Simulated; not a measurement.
# SiO2: single-point calculation

System: SiO2 (P6₃22, 12 atoms in the cell).
Method: DFT r2SCAN, scalar-relativistic, plane waves, PAW, no spin polarisation.

The structure derives from a Materials Project entry. Figures and captions count atoms from 1; the log counts them from 0 in places.

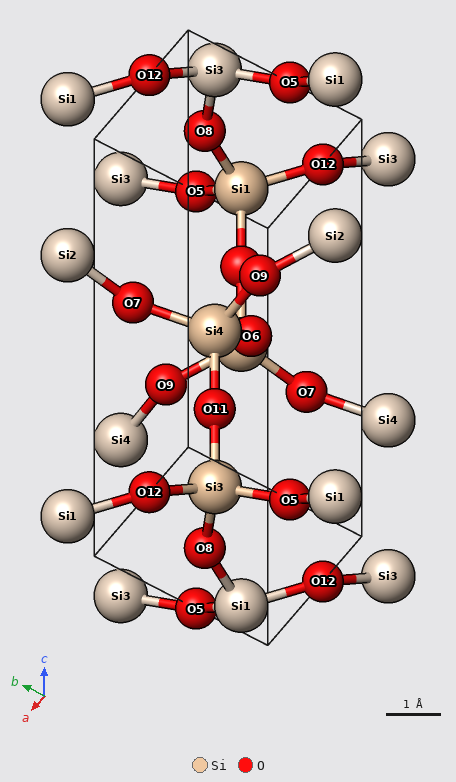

**Figure 1.** The structure (ball-and-stick view of the cell of the calculation, seen at an oblique angle; neighbours outside the cell are drawn fainter; atoms are numbered from 1 in the order of the input). An atom can appear more than once, as a periodic image.

**Input**
```yaml
crystal:
  lattice:
    - [5.0360754339, 0.0, 0.0]
    - [-2.5180377169, 4.3613692611, 0.0]
    - [0.0, 0.0, 8.5650778597]
  atoms:
    - { symbol: Si, position: [0.6666666667, 0.3333333333, 0.9370460698] }
    - { symbol: Si, position: [0.6666666667, 0.3333333333, 0.5629539302] }
    - { symbol: Si, position: [0.3333333333, 0.6666666667, 0.0629539302] }
    - { symbol: Si, position: [0.3333333333, 0.6666666667, 0.4370460698] }
    - { symbol: O, position: [0.0, 0.4133082251, 0.0] }
    - { symbol: O, position: [0.4133082251, 0.4133082251, 0.5] }
    - { symbol: O, position: [0.5866917749, 0.0, 0.5] }
    - { symbol: O, position: [0.5866917749, 0.5866917749, 0.0] }
    - { symbol: O, position: [1.0, 0.5866917749, 0.5] }
    - { symbol: O, position: [0.6666666667, 0.3333333333, 0.75] }
    - { symbol: O, position: [0.3333333333, 0.6666666667, 0.25] }
    - { symbol: O, position: [0.4133082251, 0.0, 0.0] }
basis:
  ecutwfc: 500
kpoints:
  mp_grid: { grid: [6, 6, 4] }
hamiltonian:
  xc: r2scan
scf:
  occupations: { method: gaussian, width: 0.05 }
output:
  forces: true
  stress: true
  eigenvalues: true
  write_density: true
  write_potential: true
  elf: true
  volumetric_format: npy
```

Run as:
```bash
dft run input.yaml --threads 2 --pin off --max-ram 5120MiB --backend cpu --events-out ev --progress --plain --runs-dir out
```

**Log**
```
Engine: dft, aarch64-unknown-linux-gnu
Pseudopotentials: kind: paw
Pseudopotential: Si, paw, valence charge 4, recommended cutoff 500 eV (meta_gga), Si.paw
Pseudopotential: O, paw, valence charge 6, recommended cutoff 500 eV (meta_gga), O.paw
Functional definition: r2SCAN
  parameter k0 = 0.174
  parameter k1 = 0.065
  parameter a1 = 4.9479
  exchange = r2scan_x(k0 = k0, k1 = k1, a1 = a1)
  correlation = r2scan_c
Crystal: 12 atoms, lattice volume = 188.125 Å³
Basis set: ecut = 500 eV, 4741 PW (Γ), exchange–correlation on 160×160×256 points (64 copies of the dense FFT grid, shifted against one another)
Bands: 44, of which v1, the nominal top of the filled ones, is band 32 counted from 1 (31 counted from 0)
Symmetry: 12 space group operations
Space group: P6322 (ITA 182), of the structure as read, at distance tolerance 5.7e-5 Å
k-points: 21 of 144 (time reversal used)
Non-local potential: Si, projectors of the file, l = 0: 2, l = 1: 2, l = 2: 2
Non-local potential: O, projectors of the file, l = 0: 2, l = 1: 2, l = 2: 1
PAW form: soft (Blöchl's): semilocal exchange-correlation on the pseudo side does not see the compensation charge
PAW frozen core: Si, regenerated for the run's functional (the file was generated under x = pbe(κ = 0.804, μ = 0.2195149727645171), c = pbe(β = 0.06672455060314922))
PAW frozen core: O, regenerated for the run's functional (the file was generated under x = pbe(κ = 0.804, μ = 0.2195149727645171), c = pbe(β = 0.06672455060314922))
PAW one-centre angular grid: Si, 302 points (default); XC on 160 Gauss nodes
PAW one-centre angular grid: O, 302 points (default); XC on 160 Gauss nodes
Initial density: superposition of atomic densities (neutral atoms: chi_scale 0, normalization atom), corrected by the library's trained network
Initial wavefunctions: pseudopotential atomic-orbital guess
Functional: x = r2scan, c = r2scan; τ floored in thin density (d = 2e-4 eV/Å³)
SCF iter   1: F=—  HF=-7119.899517 eV  |F-HF|=—  |Δ(HF+E_count)|=         —  Δρ=6.45e-3  dr2=7.61e-2  dr2_τ=1.06e0  ethr=1.77e-3  ⟨swp⟩=7.2  Hψ=4973  notcnv=0  defer=25
preconditioner: auto → Resta (q_TF=auto, 2.280 Å⁻¹)  ε∞=2.5  [insulator: Δε(μ)=6.234 eV  Ē_g=17.795 eV  σ=0.050 eV  W_gap=1.00  n_scr=36 (ndim 8)  ℏωp=21.7 eV  f_vac=0.280  D(μ)=0.00/eV (n_scr^D=0)  ε∞_Penn≈2.5]
SCF iter   2: F=—  HF=-7120.235567 eV  |F-HF|=—  |Δ(HF+E_count)|=   3.36e-1  Δρ=4.23e-3  dr2=2.16e-2  dr2_τ=1.73e-3  ethr=1.19e-4  ⟨swp⟩=3.0  Hψ=2044  notcnv=0  defer=96
SCF iter   3: F=—  HF=-7120.233052 eV  |F-HF|=—  |Δ(HF+E_count)|=   2.52e-3  Δρ=4.73e-4  dr2=3.63e-4  dr2_τ=1.91e-4  ethr=3.37e-5  ⟨swp⟩=2.0  Hψ=1486  notcnv=0  defer=96
SCF iter   4: F=—  HF=-7120.233133 eV  |F-HF|=—  |Δ(HF+E_count)|=   8.06e-5  Δρ=1.66e-4  dr2=2.48e-5  dr2_τ=3.15e-6  ethr=5.67e-7  ⟨swp⟩=2.0  Hψ=1476  notcnv=0  defer=96
SCF iter   5: F=—  HF=-7120.233336 eV  |F-HF|=—  |Δ(HF+E_count)|=   2.03e-4  Δρ=7.92e-5  dr2=9.43e-6  dr2_τ=8.95e-7  ethr=3.87e-8  ⟨swp⟩=2.0  Hψ=1491  notcnv=0  defer=96
SCF iter   6: F=—  HF=-7120.233335 eV  |F-HF|=—  |Δ(HF+E_count)|=   4.89e-7  Δρ=3.53e-5  dr2=2.25e-6  dr2_τ=4.73e-8  ethr=1.47e-8  ⟨swp⟩=2.3  Hψ=1317  notcnv=0  defer=96
SCF iter   7: F=-7120.233335 eV  HF=-7120.233335 eV  |F-HF|=2.30e-8  |Δ(HF+E_count)|=   4.24e-8  Δρ=4.66e-6  dr2=3.28e-8  dr2_τ=2.60e-9  ethr=1.56e-10  ⟨swp⟩=16.9  Hψ=7901  notcnv=0
SCF 1 converged in 7 iterations: F = -7120.233335 eV  dr2 = 3.28e-8
  greatest PAW one-centre occupation: 0.869 electrons in one spin orbital (limit 2), on the O atom at site 7 (counted from 0), in its partial waves of l = 0
```

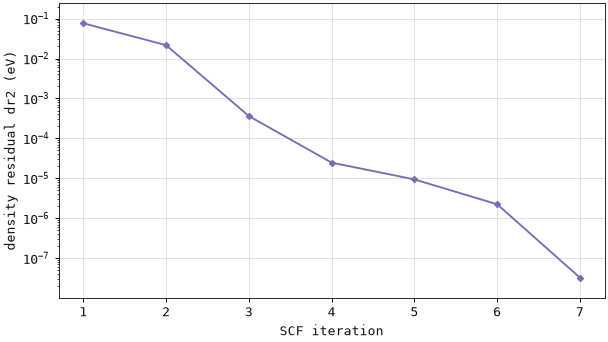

**Figure 2.** Convergence of the self-consistent field: density residual dr2 against the SCF iteration. The residual falls at every step.

```
SCF converged after 7 iterations
Free energy (F): -7120.233335 eV
Harris-Foulkes:  -7120.233335 eV  (|F-HF|=2.30e-8)
Internal energy: -7120.233335 eV  (E = F + TS)
E sigma→0 (E₀):  -7120.233335 eV
Fermi energy:    3.370467 eV
--- Per-component energies (eV) ---
  E_band       = -447.480027
  E_kinetic    = 1621.338400
  E_local      = -4930.571849  (includes V_loc(G=0)·N_el)
  E_nonlocal   = 472.017860
  E_hartree    = 1850.370976
  E_xc         = -799.762495
  E_vxc        = -1058.995970  (∫ρ·V_xc dr)
  E_paw        = -3368.206634  (= ΣΔE_a)
  E_vpaw       = -318.991615  (= ΣTr[D̂ρ^β])
  E_aug_tail   = 0.008675  (compensation charges beyond the density's cutoff)
  E_vtau       = 66.972990  (kinetic-family band-sum trace: ∫τ·v_τ [+ j·A + Jᵃ·Aᵃ] dr)
  E_ewald      = -1964.867009
  E_core_change = -0.561259  (= ΣΔE_core)
  E_smearing   = -0.000000  (= −TS)
  E_closure    = -0.000000  (closes the sum)
  Σ components = -7120.233335   (vs F -7120.233335, Δ=0.00e0)
--- Forces (eV/Å), atoms counted from 1 ---
  atom   1  Si     0.00000000     0.00000000     0.00068897
  atom   2  Si     0.00000000     0.00000000    -0.00068897
  atom   3  Si    -0.00000000    -0.00000000    -0.00068897
  atom   4  Si    -0.00000000    -0.00000000     0.00068897
  atom   5  O      0.00006349    -0.00010997     0.00000000
  atom   6  O     -0.00006349    -0.00010997    -0.00000000
  atom   7  O      0.00012698    -0.00000000     0.00000000
  atom   8  O      0.00006349     0.00010997    -0.00000000
  atom   9  O     -0.00006349     0.00010997     0.00000000
  atom  10  O      0.00000000     0.00000000    -0.00000000
  atom  11  O     -0.00000000    -0.00000000     0.00000000
  atom  12  O     -0.00012698     0.00000000     0.00000000
  max |Σ_I F_I| component: 2.20e-17 eV/Å
--- Stress (GPa, compression-positive) ---
        0.003809       0.000000       0.000000
        0.000000       0.003809       0.000000
        0.000000       0.000000       0.002028
  P = ⅓ Tr σ = 0.0032 GPa (0.032 kbar)
--- Band table (eV; the first three rows and the last of 21) ---
  k-point 0: bands = ["-20.1658", "-19.7611", "-18.7706", "-18.1434", "-18.1206", "-18.1206", "-18.1104", "-18.1104", "-9.5231", "-8.2669", "-6.3778", "-5.6162", "-5.5767", "-5.5767", "-5.3910", "-5.3910", "-2.8187", "-2.3742", "-2.3742", "-2.0237", "-2.0237", "-1.7585", "-1.6679", "-1.6679", "-1.6308", "-1.6308", "-0.5710", "-0.5506", "-0.5506", "-0.5151", "0.2199", "0.2199", "6.4614", "8.9668", "9.0799", "10.0808", "10.6803", "10.6803", "11.1446", "11.3524", "11.3524", "11.7045", "13.1289", "13.1289"]
  k-point 1: bands = ["-20.1220", "-19.8451", "-18.6556", "-18.2215", "-18.1203", "-18.1179", "-18.1131", "-18.1107", "-9.3774", "-8.5152", "-6.1992", "-5.6877", "-5.6141", "-5.4872", "-5.4836", "-5.3475", "-2.6762", "-2.3647", "-2.3129", "-2.1128", "-2.0861", "-1.9282", "-1.6553", "-1.6518", "-1.6333", "-1.6312", "-0.5941", "-0.5597", "-0.5214", "-0.2535", "-0.0434", "0.2792", "6.6812", "8.0899", "9.9532", "10.2839", "10.3997", "10.8111", "11.0772", "11.2364", "11.4189", "11.9738", "12.6579", "13.0211"]
  k-point 2: bands = ["-20.0011", "-20.0011", "-18.4228", "-18.4228", "-18.1172", "-18.1172", "-18.1138", "-18.1138", "-8.9899", "-8.9899", "-5.8977", "-5.8977", "-5.5779", "-5.5779", "-5.3869", "-5.3869", "-2.3153", "-2.3153", "-2.2680", "-2.2680", "-2.2061", "-2.2061", "-1.6404", "-1.6404", "-1.6360", "-1.6360", "-0.5384", "-0.5384", "-0.3722", "-0.3722", "0.0903", "0.0903", "7.2699", "7.2699", "10.4619", "10.4619", "10.6891", "10.6891", "10.8355", "10.8355", "11.8832", "11.8832", "12.8021", "12.8021"]
  k-point 20: bands = ["-19.5010", "-19.5010", "-19.0260", "-19.0260", "-18.1579", "-18.1579", "-18.1512", "-18.1512", "-8.0267", "-8.0267", "-6.7231", "-6.7231", "-5.2140", "-5.2140", "-5.0116", "-5.0116", "-2.8645", "-2.8645", "-2.6190", "-2.6190", "-2.0424", "-2.0424", "-1.8593", "-1.8593", "-1.1955", "-1.1955", "-0.9711", "-0.9711", "-0.4433", "-0.4433", "-0.2955", "-0.2955", "9.7604", "9.7604", "9.7642", "9.7642", "9.8649", "9.8649", "11.4221", "11.4221", "11.6414", "11.6414", "12.1489", "12.1489"]
```

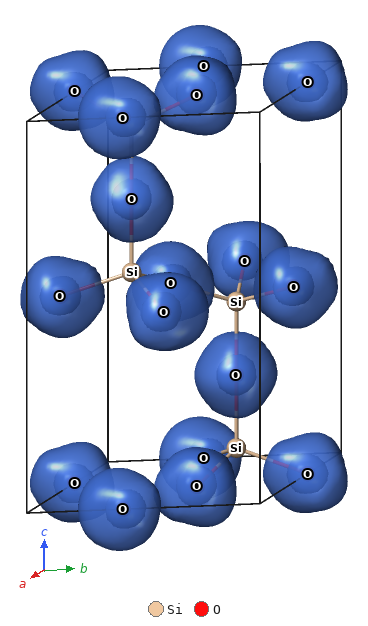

**Figure 3.** Isosurface of the ELF at 0.75 (blue), seen slightly off an axis. Core shells and regions of very low density are left out. Sticks mark near contacts. The outline is the cell set on symmetry axes. Values along some short contacts: The fields are those of the smooth PAW valence density.

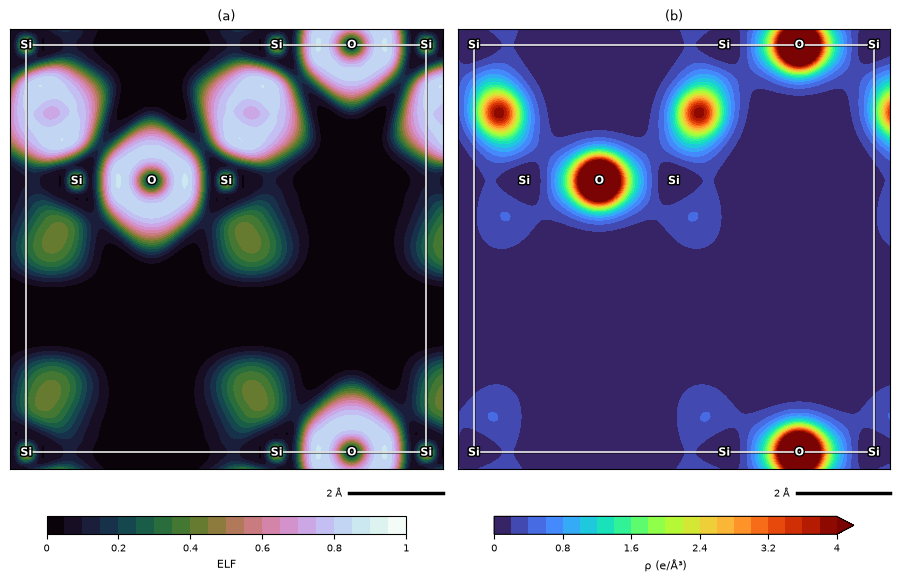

**Figure 4.** (a) electron localisation function; (b) valence charge density (pseudo) on the (110) plane of the conventional cell. Atoms in the plane: Si and O. The density dies away to nearly zero in the voids.

**Summary**

| quantity | value |
| --- | --- |
| outcome | converged |
| space group (tolerance 0.01 Å) | P6₃22 (182) |
| electrons treated | 64 |
| free energy | −7120.2333 eV |
| Fermi energy | 3.370 eV |
| gap on the k-point mesh | 6.18 eV |
| pressure | 0.00 GPa |
| largest force (length of the vector) | 0.001 eV/Å |
| hardware | 2 threads of Arm Neoverse V2, 24 GiB of memory available, shared host |
| wall time | 17 s (CPU time 35 s) |
| peak memory | 0.8 GiB |
